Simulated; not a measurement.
Structure data:

```
CELL_PARAMETERS angstrom
4.58583 0.00000 0.00000
-2.29291 3.97144 0.00000
0.00000 0.00000 7.51590
ATOMIC_POSITIONS crystal
Cd 0.33333 0.66667 0.00024
Cd 0.66667 0.33333 0.50024
Te 0.33333 0.66667 0.37476
Te 0.66667 0.33333 0.87476
```

Before looking at a picture, describe the arrangement of atoms.

The solid is CdTe. The lattice is primitive hexagonal and the space group P6_3mc (No. 186). The structure is of the kind named wurtzite. Content of the cell: 2 Cd, 2 Te (Z = 2). Around each Cd lie four Te in a tetrahedral arrangement at 2.81 Å. The Te atoms are each bonded to four Cd in a tetrahedral arrangement at 2.81 Å. The bonds build a three-dimensional framework.

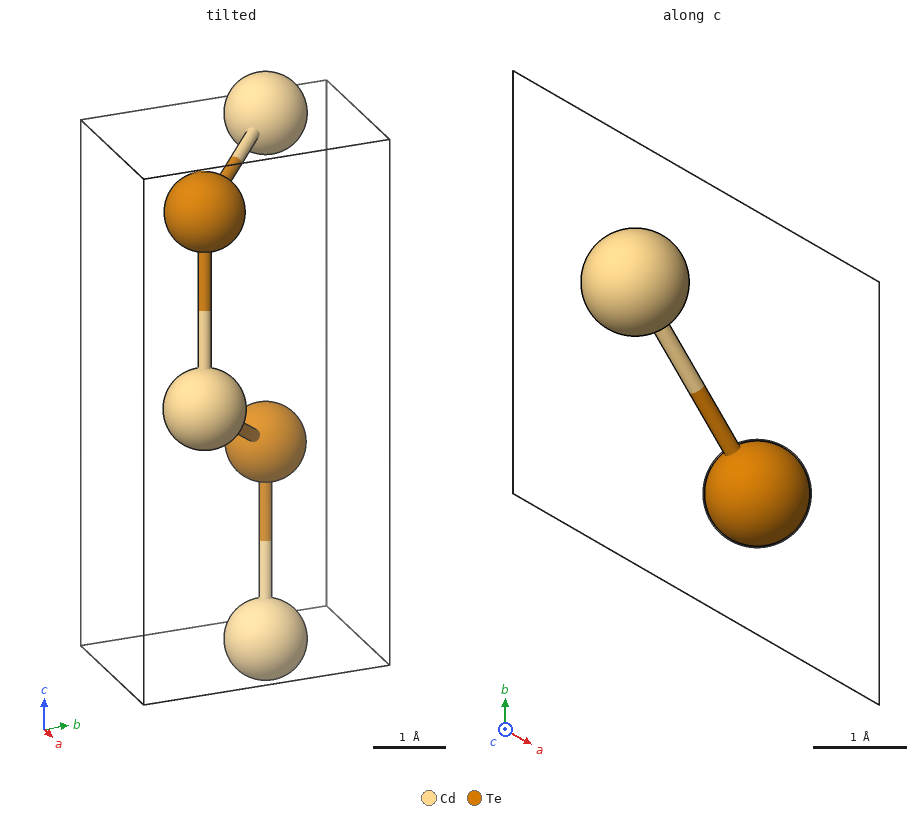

Structure drawing (ball-and-stick), viewed slightly off an axis and along the c axis. The conventional unit cell is outlined; an atom on or near a face, edge or corner is repeated at each equivalent position.

The initial geometry was a structure listed in the Materials Project. Atoms and cell were optimised with DFT, PBEsol, plane waves, PAW.

Time and hardware: the PBEsol relaxation behind this (4 atoms in its input) needed 15 s of wall time on 2 threads of AMD EPYC 7R13 (Zen 3), with a peak memory of 0.65 GiB. Launch command: `dft run input.yaml --threads 2 --pin off --max-ram 20275MiB --backend cpu --events-out ev --progress --plain --runs-dir out`. The host was shared, and the program was a development build.
